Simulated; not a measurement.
**Run report: Si$_{24}$H$_{5}$, geometry relaxation (part 4 of 4)**

The same run, continued: Si$_{24}$H$_{5}$ (slab, 29 atoms in the cell); DFT RPBE, scalar-relativistic, plane waves, PAW, spin-polarised; cutoff 420 eV, 6×6×1 k-mesh, Gaussian smearing of 0.05 eV, collinear spins. The structure derives from an entry of the Crystallography Open Database. The input holds or restrains some coordinates.

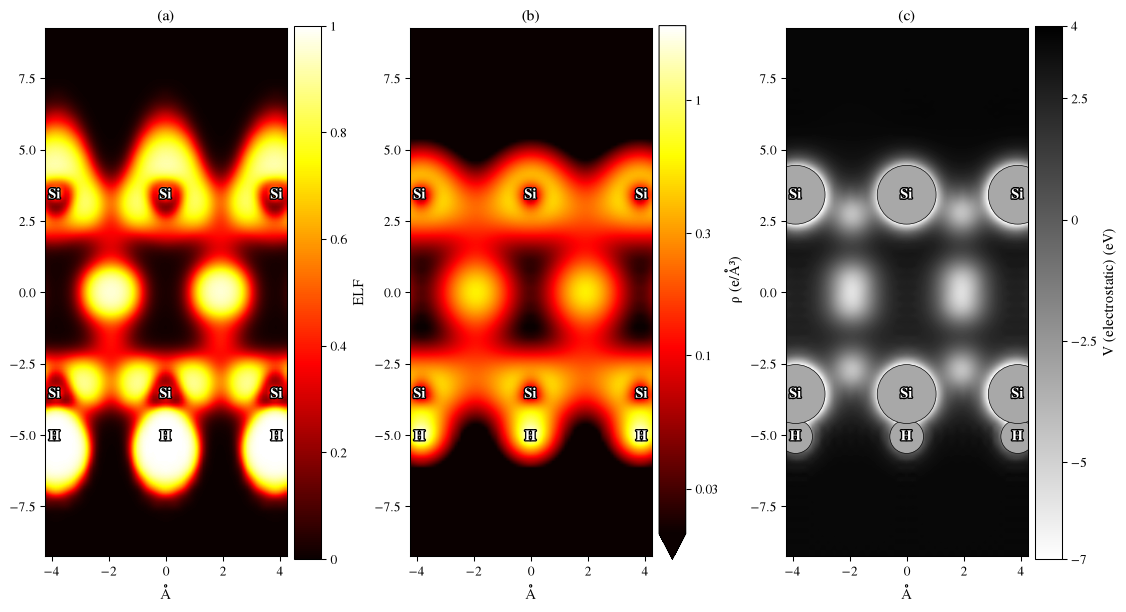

(a) electron localisation function; (b) valence charge density (pseudo); (c) electrostatic potential (local pseudopotential plus Hartree) felt by an electron on the (100) plane of the calculation cell, a cut from vacuum to vacuum. Grey discs, where drawn, cover atomic cores. Atoms in the plane: H and Si. The density dies away to nearly zero in the vacuum. In a PAW calculation such maps are meaningful between the atoms, not at the nuclei.

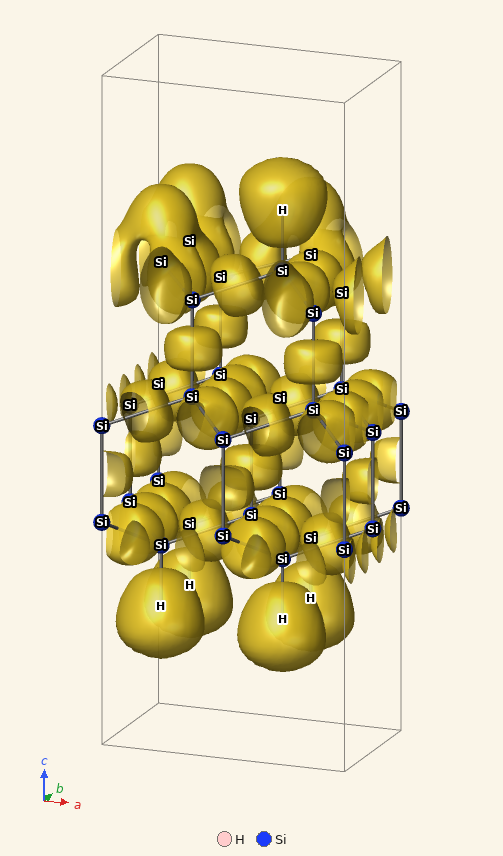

Isosurface of the electron localisation function at 0.75 (yellow), seen slightly off an axis. Only the valence region is drawn (cores and ρ < 0.01 e/Å³ removed). Sticks mark near contacts. Counts are for one cell; the picture repeats the cell along the surface. Si–Si (2.32 Å): the ELF peaks at about 0.95 between the atoms, as expected for localised, shared-pair bonding.

This output came from the following input.

### Input file
```yaml
crystal:
  lattice:
    - [7.780917147, 0.0, 0.0]
    - [-3.8904585735, 6.738471914, 0.0]
    - [0.0, 0.0, 27.6372287779]
  atoms:
    - { symbol: H, position: [0.6666666667, 0.3333333333, 0.3075561616] }
    - { symbol: H, position: [0.6666666667, 0.8333333333, 0.3075561616] }
    - { symbol: H, position: [0.1666666667, 0.3333333333, 0.3075561616] }
    - { symbol: H, position: [0.1666666667, 0.8333333333, 0.3075561616] }
    - { symbol: Si, position: [0.6666666667, 0.3333333333, 0.3614689476] }
    - { symbol: Si, position: [0.6666666667, 0.8333333333, 0.3614689476] }
    - { symbol: Si, position: [0.1666666667, 0.3333333333, 0.3614689476] }
    - { symbol: Si, position: [0.1666666667, 0.8333333333, 0.3614689476] }
    - { symbol: Si, position: [0.5, 0.5, 0.3902032514] }
    - { symbol: Si, position: [0.5, 0.0, 0.3902032514] }
    - { symbol: Si, position: [0.0, 0.5, 0.3902032514] }
    - { symbol: Si, position: [0.0, 0.0, 0.3902032514] }
    - { symbol: Si, position: [0.0, 0.5, 0.4763274389] }
    - { symbol: Si, position: [0.0, 0.0, 0.4763274389] }
    - { symbol: Si, position: [0.5, 0.5, 0.4763274389] }
    - { symbol: Si, position: [0.5, 0.0, 0.4763274389] }
    - { symbol: Si, position: [0.8333333333, 0.6666666667, 0.5045921879] }
    - { symbol: Si, position: [0.8333333333, 0.1666666667, 0.5045921879] }
    - { symbol: Si, position: [0.3333333333, 0.6666666667, 0.5045921879] }
    - { symbol: Si, position: [0.3333333333, 0.1666666667, 0.5045921879] }
    - { symbol: Si, position: [0.3333333333, 0.6666666667, 0.5913636096] }
    - { symbol: Si, position: [0.3333333333, 0.1666666667, 0.5913636096] }
    - { symbol: Si, position: [0.8333333333, 0.6666666667, 0.5913636096] }
    - { symbol: Si, position: [0.8333333333, 0.1666666667, 0.5913636096] }
    - { symbol: Si, position: [0.1666666667, 0.8333333333, 0.6141893867] }
    - { symbol: Si, position: [0.1666666667, 0.3333333333, 0.6141893867] }
    - { symbol: Si, position: [0.6666666667, 0.8333333333, 0.6141893867] }
    - { symbol: Si, position: [0.6666666667, 0.3333333333, 0.6141893867] }
    - { symbol: H, position: [0.6666666667, 0.3333333333, 0.6655693572], spin: 1.0 }
basis:
  ecutwfc: 420
kpoints:
  mp_grid: { grid: [6, 6, 1] }
hamiltonian:
  xc: rpbe
scf:
  occupations: { method: gaussian, width: 0.05 }
output:
  forces: true
  eigenvalues: true
  populations: true
  write_density: true
  write_potential: true
  elf: true
  volumetric_format: npy
magnetization:
  spin_polarized: true
relax:
  adjacent_minimum: "off"
  f_tol: 0.03
  max_steps: 70
  constraints: [{ sites: [0, 1, 2, 3, 4, 5, 6, 7, 8, 9, 10, 11] }]
efield:
  axis: 3
  dipole_correction: true
```

Run as:
```bash
dft run input.yaml --threads 2 --pin off --max-ram 5120MiB --backend cpu --events-out ev --progress --plain --runs-dir out
```

### Summary

- outcome: converged under the restraints of the input
- electrons treated: 101
- free energy: −15409.7893 eV
- work function, top face: 4.49 eV
- work function, bottom face: 4.33 eV
- Fermi energy: −0.724 eV
- gap on the k-point mesh: none (metallic)
- net moment of the cell: 0.00 μB
- integrated absolute moment: 0.00 μB
- final volume: 1449.06 Å³
- work function (upper face): 4.49 eV
- largest force (length of the vector) at the end, held atoms and coordinates included: 0.489 eV/Å
- hardware: 2 threads of Arm Neoverse V1, 112 GiB of memory available, shared host
- wall time: 14 min (CPU time 27 min)
- peak memory: 2.5 GiB

### Remarks

The program warns: some starting moments were not kept; the exchange-correlation potential is rough where the density is thin.
